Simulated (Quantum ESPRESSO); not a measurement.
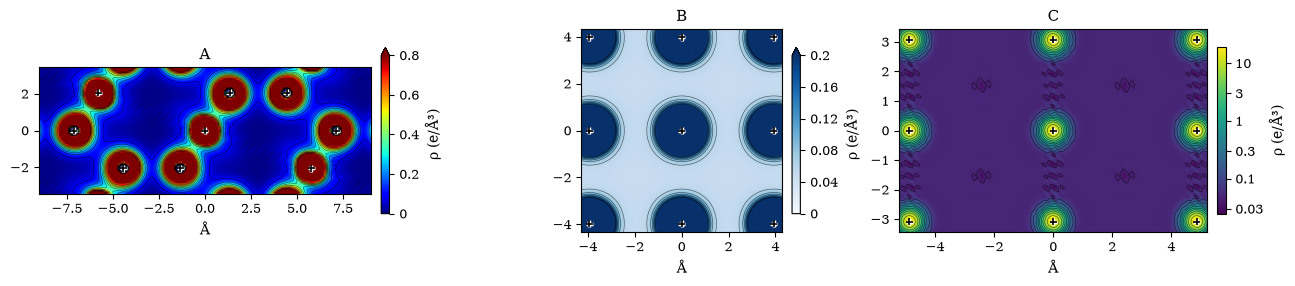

The valence electron density of 3 systems, each on a plane through atoms (crosses mark nuclei in the plane).

The calculation used Kohn-Sham DFT of a periodic cell, PBE, SSSP 1.3 efficiency PBE in Quantum ESPRESSO 7.5.

System 1: Ca, the (001) plane of the conventional cell. Space group Immm.

```
CELL_PARAMETERS angstrom
2.78023 2.78023 0.00000
-2.80817 2.80817 0.00000
0.00000 0.00000 5.58840
ATOMIC_POSITIONS crystal
Ca 0.00000 0.00000 0.00000
Ca 0.50000 0.50000 0.50000
```

System 2: Li, the (101) plane of the conventional cell. Space group Fmmm.

```yaml
crystal:
  lattice:
    - [0.00000, 0.00000, -3.50930]
    - [-3.43911, -3.43911, 0.00000]
    - [-3.57949, 3.57949, 0.00000]
  atoms:
    - { symbol: Li, position: [0.50000, 0.50000, 0.00000] }
    - { symbol: Li, position: [0.00000, 0.50000, 0.50000] }
    - { symbol: Li, position: [0.50000, 0.00000, 0.50000] }
    - { symbol: Li, position: [0.00000, 0.00000, 0.00000] }
```

System 3: CoCl2, the (110) plane of the conventional cell. Space group R-3m; not relaxed (largest force 0.6 eV/Å); spin-polarised.

```
Co Cl
1.0
     3.55300    0.00000    0.00000
    -1.77650    3.07699    0.00000
     0.00000    0.00000   17.35900
Co Cl
3 6
Direct
  0.00000 0.00000 0.00000
  0.66667 0.33333 0.33333
  0.33333 0.66667 0.66667
  0.33333 0.66667 0.07753
  0.00000 0.00000 0.41087
  0.66667 0.33333 0.74420
  0.33333 0.66667 0.25580
  0.00000 0.00000 0.58913
  0.66667 0.33333 0.92247
```

Question: Which map belongs to which system?

Answer: Panel A is system 3, CoCl2: the plane holds Co and Cl. Co–Cl (2.45 Å): ρ at the midpoint is about 0.39 e/Å³, with its minimum of 0.34 e/Å³ about 1.1 Å from Co. Panel B is system 1, Ca: the plane holds Ca. Ca–Ca (3.93 Å): ρ is about 0.05 e/Å³ halfway. Panel C is system 2, Li: the plane holds Li. Li–Li (3.08 Å): ρ is about 0.03 e/Å³ halfway.

Cost: 3 timed runs behind this (PBE single point) took 18 s to 2.6 min of wall time each, on 1 to 2 threads or MPI ranks of AMD EPYC 9R45 (Zen 5) or Arm Neoverse V1. The hosts were shared with other jobs, which can slow a run.
